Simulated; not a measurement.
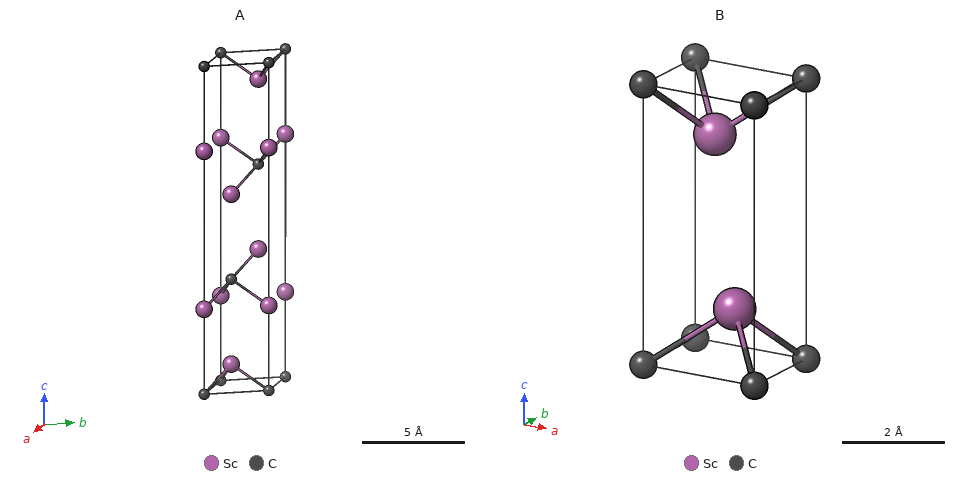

Two structures of Sc2C, each relaxed to rest (conventional cells in solid outline, small ones repeated, each panel with its own scale). Method: DFT PBEsol, scalar-relativistic, plane waves, PAW, without spin polarisation.

**Name the structure in each panel.**

A: 9 atoms a cell on a rhombohedral (trigonal R) lattice, R-3m; B: 3 atoms a cell on a primitive hexagonal lattice, P-3m1.

**Which of these is lowest in energy, and how far above it do the others lie?**

A, then B (+35 meV/atom), energies at zero smearing.

**Collect the results in a table.**

| panel | structure | E − E(lowest) (meV/atom) | volume (Å³/atom) | gap (eV) |
| --- | --- | --- | --- | --- |
| A | R-3m | 0 | 17.2 | metal |
| B | P-3m1 | 35 | 17.6 | metal |

**The same structures were relaxed again with PBE. Does the order change?**

No, every level gives the same order.

| panel | PBEsol (meV/atom) | PBE (meV/atom) |
| --- | --- | --- |
| A | 0 | 0 |
| B | 35 | 36 |

Some of these may be structure types tried for this composition rather than known phases, and the most stable form need not be among them. Gaps are taken on the k-mesh or band path of each run.

Wall times with 3 atoms in the input: PBEsol cell relaxation (2 runs), 53 to 58 s each; PBE cell relaxation (2 runs), 84 s to 3.5 min each. They ran on one thread of Arm Neoverse V1 or Intel Xeon Platinum 8259CL (Skylake/Cascade Lake), where recorded. The times give a sense of scale, and aren't a controlled comparison. Some hosts were shared, so the times are rough. The program was a development build.
